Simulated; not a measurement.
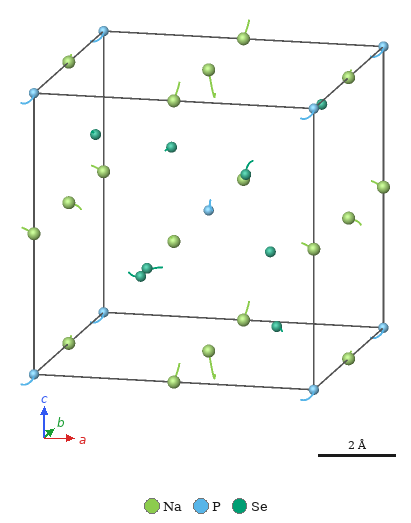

Molecular dynamics of a 16-atom cell of Na$_{3}$PSe$_{4}$ (set up in I-43m), 51 fs long. Lines trace each atom's path, in the colour of its element; spheres stand at the starting positions. Seen slightly off an axis in the simulation cell.

These are results of DFT PBE, scalar-relativistic, plane waves, PAW, not measurements. Run with plane-wave cutoff 420 eV; k-point mesh 2 × 2 × 2; Fermi-Dirac smearing 0.224 eV; volume 1.1 times that of the reference crystal; Nosé-Hoover thermostat (NVT); set temperature 2600 K; time step 1.5 fs.

Input
```yaml
crystal:
  lattice:
    - [7.5088090696, 0.0, 0.0]
    - [0.0, 7.5088090696, 0.0]
    - [0.0, 0.0, 7.5088090696]
  atoms:
    - { symbol: Na, position: [0.5, 0.0, 0.0] }
    - { symbol: Na, position: [0.0, 0.5, 0.5] }
    - { symbol: Na, position: [0.0, 0.5, 0.0] }
    - { symbol: Na, position: [0.5, 0.0, 0.5] }
    - { symbol: Na, position: [0.0, 0.0, 0.5] }
    - { symbol: Na, position: [0.5, 0.5, 0.0] }
    - { symbol: P, position: [0.0, 0.0, 0.0] }
    - { symbol: P, position: [0.5, 0.5, 0.5] }
    - { symbol: Se, position: [0.823590805, 0.176409195, 0.176409195] }
    - { symbol: Se, position: [0.323590805, 0.676409195, 0.676409195] }
    - { symbol: Se, position: [0.176409195, 0.823590805, 0.176409195] }
    - { symbol: Se, position: [0.676409195, 0.323590805, 0.676409195] }
    - { symbol: Se, position: [0.176409195, 0.176409195, 0.823590805] }
    - { symbol: Se, position: [0.676409195, 0.676409195, 0.323590805] }
    - { symbol: Se, position: [0.323590805, 0.323590805, 0.323590805] }
    - { symbol: Se, position: [0.823590805, 0.823590805, 0.823590805] }
basis:
  ecutwfc: 420
kpoints:
  mp_grid: { grid: [2, 2, 2], shift: [0.5, 0.5, 0.5] }
hamiltonian:
  xc: pbe
scf:
  occupations: { method: fermi_dirac, width: 0.2241 }
  lower_state_search: "off"
  convergence: { dr2_threshold: 1.0e-07 }
output:
  forces: true
  stress: true
md:
  timestep: 1.5
  n_steps: 34
  ensemble: nvt_nose_hoover
  temperature: 2600.0
  initial_velocities: maxwell_boltzmann
  seed: 26461
```

Command:
```bash
dft run input.yaml --threads 4 --pin off --max-ram 5120MiB --backend cpu --events-out ev --progress --plain --runs-dir out
```

Question: How do the atoms move?

Answer: In the second half of the run the atoms are, in the root-mean-square, this far from where they began (common drift taken out): Na 0.41 Å, P 0.31 Å, Se 0.27 Å. The run lasts only 51 fs, too short to tell vibration from diffusion. The conserved quantity stays between −0.011 and 0.25 meV per atom of its start. A straight-line fit has a slope that amounts to +0.08 meV per atom over 51 fs (under 0.1 % of the mean kinetic energy), and the ripple about it is 0.1 % of the kinetic energy's fluctuation. With a drift under 2 % and a ripple under 7 %, the integration is accurate.

Run time: the PBE dynamics run behind this (16 atoms in its input) needed 78 s of wall time on 4 threads (processor not recorded). The program was a development build.
